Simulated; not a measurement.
Structure data:

```
Cs Au
1.0
     4.25800    0.00000    0.00000
     0.00000    4.25800    0.00000
     0.00000    0.00000    4.25800
Cs Au
1 1
Direct
  0.50000 0.50000 0.50000
  0.00000 0.00000 0.00000
```

Question: Before looking at a picture, describe the arrangement of atoms.

Answer: Its composition is CsAu. The atoms follow space group Pm-3m (No. 221); the Bravais lattice is primitive cubic. It belongs to the family called caesium chloride (CsCl, B2) type. Atoms per cell: 2 (1 Cs, 1 Au). Each Cs atom is coordinated by eight Au in a cubic arrangement at 3.69 Å. The neighbours of Au are eight Cs in a cubic arrangement at 3.69 Å. The bonds build a three-dimensional framework.

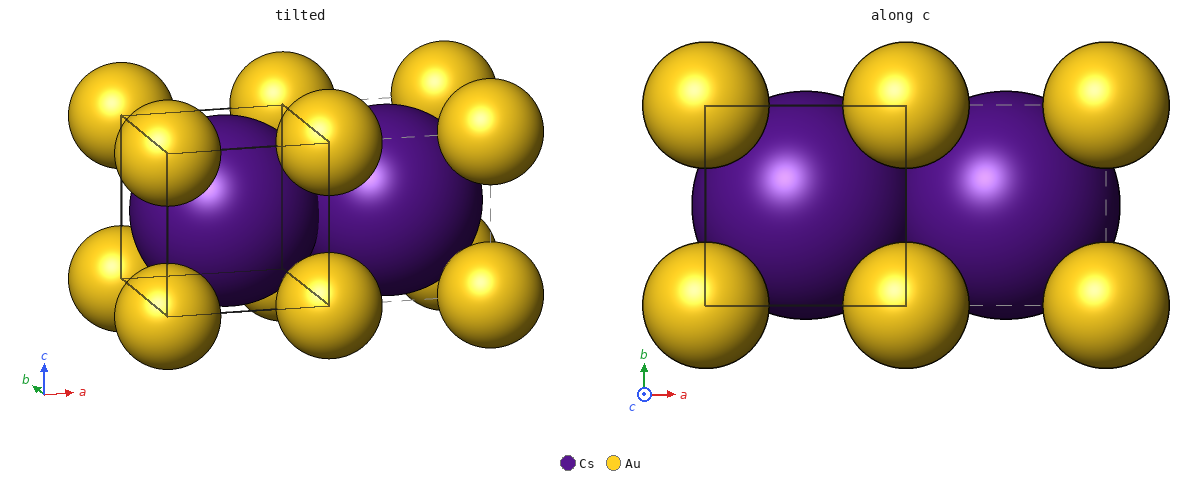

Crystal structure, space-filling style, seen slightly off an axis and along the c axis. A 2×1×1 array of cells is drawn; the conventional unit cell has the solid edges.

The initial geometry was a measured structure from the Crystallography Open Database. Earlier steps of the study may have refined or changed the cell and positions. The program was used for an electronic-structure calculation on it.

Run time: the run behind this (2 atoms in its input) took 26 s (wall time) on one thread (processor not recorded). Launch command: `dft run input.yaml --threads 1 --pin off --max-ram 2048MiB --backend cpu --events-out ev --progress --plain --runs-dir out`. The program was a development build.
